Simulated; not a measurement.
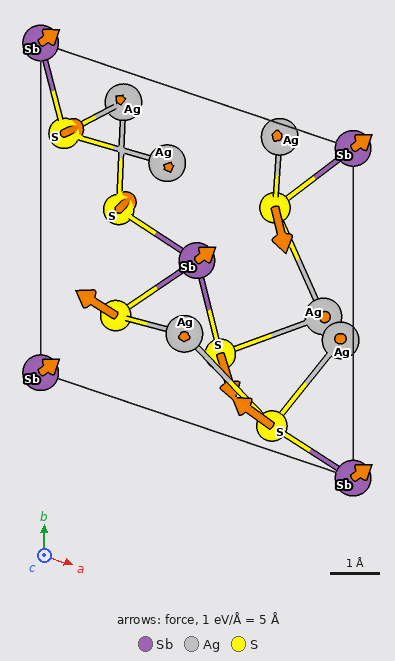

Starting geometry of a crystal of Ag₃SbS₃ (set up in R3c) with the computed forces as orange arrows. Style: ball-and-stick. Shown: the cell of the calculation, along the c axis.

The start goes back to a measured structure.

Computed with an electronic-structure code, DFT, PAW plane waves, r2SCAN.

The input:
```yaml
crystal:
  lattice:
    - [5.52627227, 3.19059129, 2.906629]
    - [-5.52627227, 3.19059129, 2.906629]
    - [0.0, -6.3811926, 2.906629]
  atoms:
    - { symbol: Sb, position: [0.0, 0.0, 0.0] }
    - { symbol: Sb, position: [0.5, 0.5, 0.5] }
    - { symbol: Ag, position: [0.46, 0.265, 0.905] }
    - { symbol: Ag, position: [0.905, 0.46, 0.265] }
    - { symbol: Ag, position: [0.265, 0.905, 0.46] }
    - { symbol: Ag, position: [0.405, 0.765, 0.96] }
    - { symbol: Ag, position: [0.765, 0.96, 0.405] }
    - { symbol: Ag, position: [0.96, 0.405, 0.765] }
    - { symbol: S, position: [0.575, 0.24, 0.25] }
    - { symbol: S, position: [0.25, 0.575, 0.24] }
    - { symbol: S, position: [0.24, 0.25, 0.575] }
    - { symbol: S, position: [0.75, 0.74, 0.075] }
    - { symbol: S, position: [0.74, 0.075, 0.75] }
    - { symbol: S, position: [0.075, 0.75, 0.74] }
  symmetry: { tolerance: 0.0003 }
kpoints:
  mp_grid: { grid: [4, 4, 4], shift: [0, 0, 0] }
magnetization:
  spin_polarized: false
scf:
  occupations: { method: fermi_dirac }
  lower_state_search: "off"
hamiltonian:
  pseudopotentials: { kind: paw }
  xc: r2scan
basis:
  ecutwfc: 500
  fft_grid_basis: typed
relax:
  max_steps: 60
  f_tol: 0.03
output:
  forces: true
  stress: true
  eigenvalues: true
  bader: true
  populations: true
  elf: true
  write_potential: true
  volumetric_format: npy
  dos:
    e_range: [-12, 8]
    de: 0.05
    projected: { site_lists: { Ag: [Ag], S: [S], Sb: [Sb] } }
checkpoint:
  read: saved_state
```

Command:
```bash
dft run input.yaml --threads 2 --pin off --max-ram 3584MiB --backend cpu --events-out ev --progress --plain --runs-dir out
```

> What follows when this structure is relaxed?

It isn't relaxed: the largest force vector, on S atoms, is 0.22 eV/Å. The final displacements follow the starting forces only in part (cosine between the two patterns 0.48). Over 5 geometry steps the energy falls by 73.5 meV per cell of the calculation. The largest force component goes from 0.22 to 0.01 eV/Å. The largest moves, 0.17 Å, are those of Ag3, Ag4, Ag5, Ag6, Ag7 and Ag8. Ag5 goes roughly along −a. By element the largest moves are Ag 0.17 Å, S 0.10 Å, Sb 0.06 Å. The lattice vectors keep their values. Near-neighbour distances that change, for instance: Ag3–S13 2.900 → 2.762 Å, Ag3–S11 2.412 → 2.444 Å, Ag3–S9 2.421 → 2.452 Å, Sb1–S12 2.457 → 2.476 Å. Among the angles between lasting bonds that change: Ag4–S12–Ag7 91.9° → 98.5°, S9–Ag7–S12 97.4° → 100.8°, Ag4–S12–Ag6 131.9° → 128.9°. The space group stays R3c (No. 161). The run took 6.2 min on 2 threads of Arm Neoverse V2, on a shared host, peak memory 1.6 GiB.
